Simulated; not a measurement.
## Energy of ZrS2 along a shift of atoms along one path

System: ZrS2 (P1, 12 atoms in the cell).
Method: DFT PBE, scalar-relativistic, plane waves, PAW, no spin polarisation.

The 8 runs differ only in the geometry, by a shift of atoms along one path in a fixed cell. The shift s is measured from run 5: Zr1 moves along the Cartesian direction (0.00, 1.00, 0.00). The structure derives from an entry of the Crystallography Open Database.

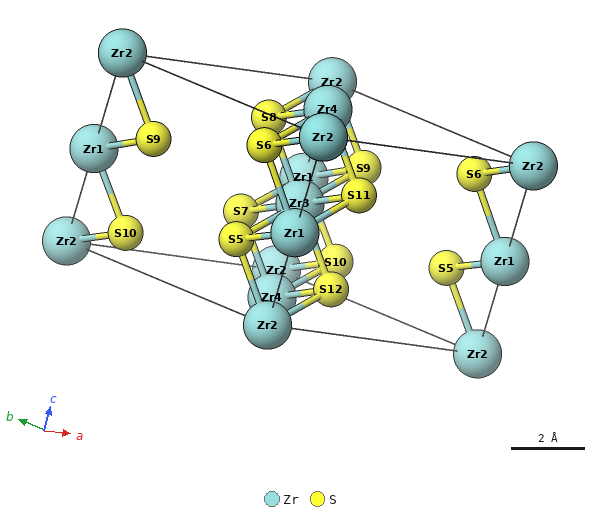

Figure 1. The structure of run 5 (ball-and-stick view of the cell of the calculation, seen at an oblique angle; atoms are numbered from 1 in the order of the input). An atom can appear more than once, as a periodic image.

### Input of run 5
```yaml
crystal:
  lattice:
    - [1.8149995203, 3.1436713848, -5.85]
    - [1.8149995203, 3.1436713848, 5.85]
    - [3.6299990406, -6.2873427697, 0.0]
  atoms:
    - { symbol: Zr, position: [0.0119287277, 0.0119287277, 0.4880712723] }
    - { symbol: Zr, position: [0.0, 0.0, 0.0] }
    - { symbol: Zr, position: [0.5, 0.5, 0.5] }
    - { symbol: Zr, position: [0.5, 0.5, 0.0] }
    - { symbol: S, position: [0.0420666667, 0.2912666666, 0.3333333333] }
    - { symbol: S, position: [0.0420666667, 0.2912666666, 0.8333333333] }
    - { symbol: S, position: [0.5420666666, 0.7912666666, 0.3333333333] }
    - { symbol: S, position: [0.5420666666, 0.7912666666, 0.8333333333] }
    - { symbol: S, position: [0.9579333334, 0.7087333334, 0.6666666667] }
    - { symbol: S, position: [0.9579333334, 0.7087333334, 0.1666666667] }
    - { symbol: S, position: [0.4579333334, 0.2087333334, 0.6666666667] }
    - { symbol: S, position: [0.4579333334, 0.2087333334, 0.1666666667] }
basis:
  ecutwfc: 420
kpoints:
  mp_grid: { grid: [6, 6, 6] }
hamiltonian:
  xc: pbe
scf:
  occupations: { method: gaussian, width: 0.05 }
output:
  forces: true
  stress: true
  eigenvalues: true
```

Command:
```bash
dft run input.yaml --threads 2 --pin off --max-ram 5120MiB --backend cpu --events-out ev --progress --plain --runs-dir out
```

Run 6 differs from it as follows:
```diff
-    - { symbol: Zr, position: [0.0119287277, 0.0119287277, 0.4880712723] }
+    - { symbol: Zr, position: [0.0167002188, 0.0167002188, 0.4832997812] }
```

### Results, with one run withheld

```csv
run,shift s of Zr1 (Å),"free energy per atom, from the lowest run given (meV)",pressure (GPa),gap on the mesh (eV),force along the path (eV/Å)
1,−0.4500,41.76,3.97,0.80,3.731
2,−0.2100,0.00,3.04,0.80,0.643
3,−0.0600,2.02,3.09,0.80,−0.973
4,−0.0300,4.87,3.16,0.80,−1.313
5,0.0000,8.60,3.24,0.80,−1.668
6,0.0600,?,?,?,?
7,0.0900,25.38,3.62,0.80,−2.838
8,0.1200,33.01,3.78,0.80,−3.272
```

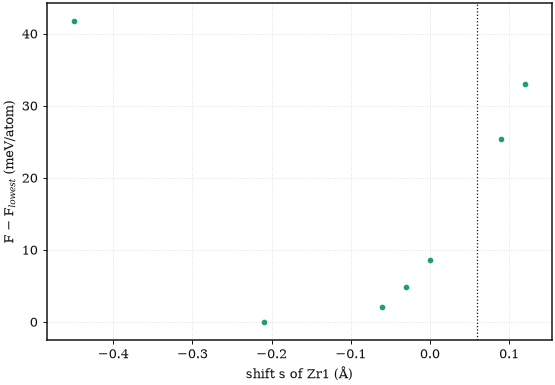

Figure 2. Free energy per atom of the runs given; the dotted line marks run 6.

What should run 6 give?

A cubic polynomial in the coordinate, fitted to the 7 runs given, misses them by at most 0.15 meV per atom. With x = s + 0.0771, it reads F = 0.57058 + 67.98 x + 484.15 x² + 15.244 x³ (meV per atom). At run 6 it gives 19.03 meV per atom, and the run itself gives 18.80. The slope of the fit gives a force −dF/ds of −2.419 eV/Å along the path (summed over the atoms that move), and the printed forces give −2.427 eV/Å. The fit has its minimum at s = −0.1475 Å.

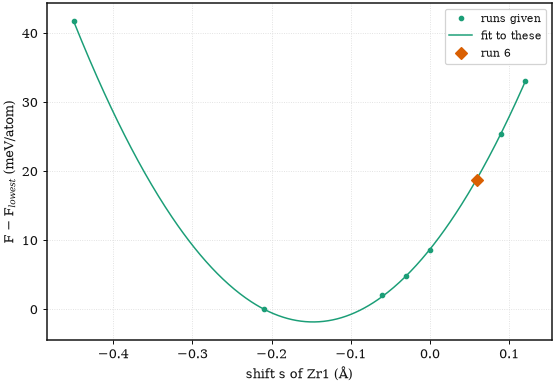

Figure 3. The fit and the withheld run.

### Output, shortened to warnings, some set-up lines, iterations and results (run 6)
```
Basis set: ecut = 420 eV, 5219 PW (Γ), exchange–correlation on 96×96×100 points (8 copies of the dense FFT grid, shifted against one another)
Symmetry: 1 space group operations
k-points: 112 of 216 (time reversal used)
Initial density: superposition of atomic densities (neutral atoms: chi_scale 0, normalization atom), corrected by the library's trained network
[...]
SCF iter   1: F=—  HF=-23970.151989 eV  |F-HF|=—  |Δ(HF+E_count)|=         —  Δρ=1.47e-3  dr2=7.89e-3  ethr=1.77e-3  ⟨swp⟩=6.1  Hψ=26416  notcnv=0  defer=66
SCF iter   2: F=—  HF=-23970.148236 eV  |F-HF|=—  |Δ(HF+E_count)|=   3.75e-3  Δρ=7.74e-4  dr2=1.83e-3  ethr=8.22e-6  ⟨swp⟩=2.0  Hψ=13104  notcnv=0  defer=114
SCF iter   3: F=—  HF=-23970.148996 eV  |F-HF|=—  |Δ(HF+E_count)|=   7.60e-4  Δρ=1.59e-4  dr2=6.90e-5  ethr=1.90e-6  ⟨swp⟩=2.0  Hψ=8681  notcnv=0
SCF iter   4: F=—  HF=-23970.148786 eV  |F-HF|=—  |Δ(HF+E_count)|=   2.09e-4  Δρ=4.56e-5  dr2=1.00e-5  ethr=7.19e-8  ⟨swp⟩=2.0  Hψ=8679  notcnv=0
SCF iter   5: F=—  HF=-23970.148791 eV  |F-HF|=—  |Δ(HF+E_count)|=   4.36e-6  Δρ=1.52e-5  dr2=1.21e-6  ethr=1.04e-8  ⟨swp⟩=2.0  Hψ=9516  notcnv=0
SCF iter   6: F=—  HF=-23970.148791 eV  |F-HF|=—  |Δ(HF+E_count)|=   4.46e-7  Δρ=7.01e-6  dr2=3.25e-7  ethr=1.26e-9  ⟨swp⟩=2.0  Hψ=8838  notcnv=0
SCF iter   7: F=-23970.148791 eV  HF=-23970.148791 eV  |F-HF|=2.11e-8  |Δ(HF+E_count)|=   9.13e-8  Δρ=1.54e-6  dr2=1.17e-8  ethr=1.04e-10  ⟨swp⟩=8.4  Hψ=24256  notcnv=0
SCF 1 converged in 7 iterations: F = -23970.148791 eV  dr2 = 1.17e-8
SCF converged after 7 iterations
Free energy (F): -23970.148791 eV
Harris-Foulkes:  -23970.148791 eV  (|F-HF|=2.11e-8)
Internal energy: -23970.148791 eV  (E = F + TS)
E sigma→0 (E₀):  -23970.148791 eV
Fermi energy:    7.780107 eV
--- Per-component energies (eV) ---
  E_band       = -635.880654
  E_kinetic    = 2192.455671
  E_local      = -5134.764023  (includes V_loc(G=0)·N_el)
  E_nonlocal   = 539.125363
  E_hartree    = 1797.527861
  E_xc         = -1429.433599
  E_vxc        = -1470.519756  (∫ρ·V_xc dr)
  E_paw        = -16615.714421  (= ΣΔE_a)
  E_vpaw       = -357.231299  (= ΣTr[D̂ρ^β])
  E_aug_tail   = 0.000106  (compensation charges beyond the density's cutoff)
  E_ewald      = -5319.345748
  E_smearing   = -0.000000  (= −TS)
  E_closure    = -0.000000  (closes the sum)
  Σ components = -23970.148791   (vs F -23970.148791, Δ=0.00e0)
--- Forces (eV/Å), atoms counted from 1 ---
  atom   1  Zr     0.01217691    -2.42742304    -0.12977126
  atom   2  Zr    -0.78390478     0.93495724    -0.21497460
  atom   3  Zr     0.78395298     0.92132236    -0.22489022
  atom   4  Zr    -0.01275549    -0.38245681     0.44044615
  atom   5  S     -0.00001942     0.50970615     0.82963395
  atom   6  S     -0.00940709     0.10070129    -0.11911944
  atom   7  S      0.01051423     0.09884000    -0.10690958
  atom   8  S      0.00153447     0.02463086     0.09479757
  atom   9  S     -0.00322342    -0.04684237     0.21364430
  atom  10  S     -0.06608235     0.12293147    -0.34356669
  atom  11  S      0.06552238     0.11849136    -0.33162937
  atom  12  S      0.00169173     0.02514530    -0.10767567
  max |Σ_I F_I| component: 1.48e-5 eV/Å
--- Stress (GPa, compression-positive) ---
        3.422177       0.001706      -0.002782
        0.001706       3.920428       0.474420
       -0.002782       0.474420       3.073752
  P = ⅓ Tr σ = 3.4721 GPa (34.721 kbar)
```

Cost: 8 timed runs behind this (PBE single point; inputs of 12 atoms) took 69 to 82 s of wall time each (median 74 s), on 2 threads of Arm Neoverse V2. The hosts were shared with other jobs. The program was a development build.
